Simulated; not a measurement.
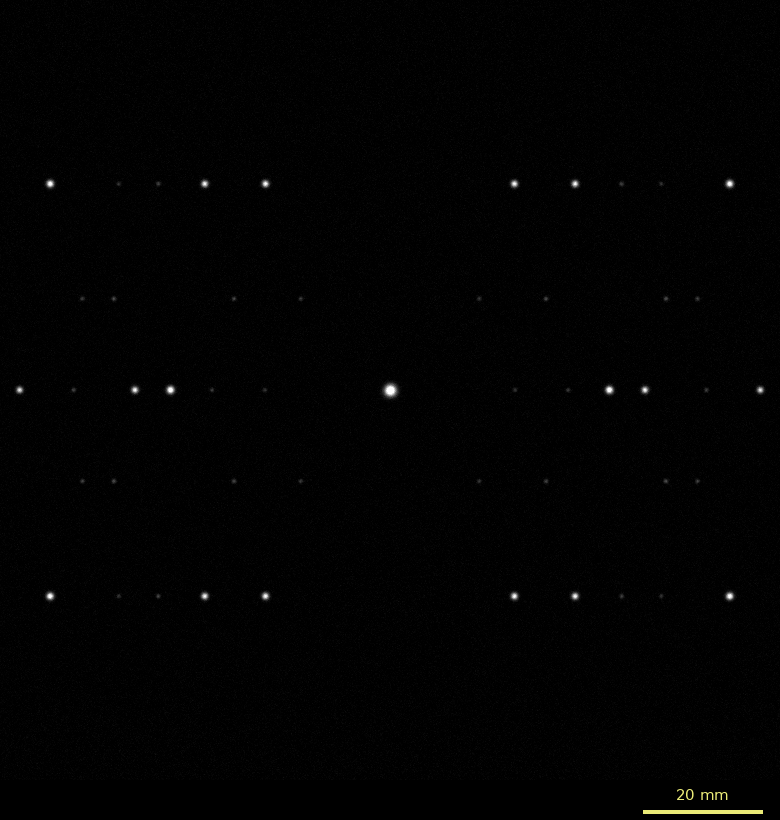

Simulated X-ray rotation photograph: Co Kα radiation (λ = 1.7902 Å), cylindrical film of radius 57.3 mm unrolled, rotation axis vertical and normal to the beam, kinematic intensities without Lorentz or polarisation factors, the film spanning ±63° about the beam; spots down to d = 1.72 Å.

> What lattice repeat along the rotation axis do the layer lines give?

The first layer line lies 15.4 mm from the equator, so tan ν = 0.269, sin ν = 0.260 and the period is λ/sin ν = 6.89 Å. Further lines follow at 34.8 mm.

The crystal is CePb3, space group Pm-3m (No. 221), a = 4.874 Å. Structure: the input geometry of an electronic-structure calculation (not necessarily at equilibrium).

> About which axis was it rotated?

About [110] (or an equivalent direction), whose length in the conventional cell is 6.893 Å.

The run behind this (8 atoms in its input) took 41 s of wall time on 2 threads (processor not recorded). The program was a development build.
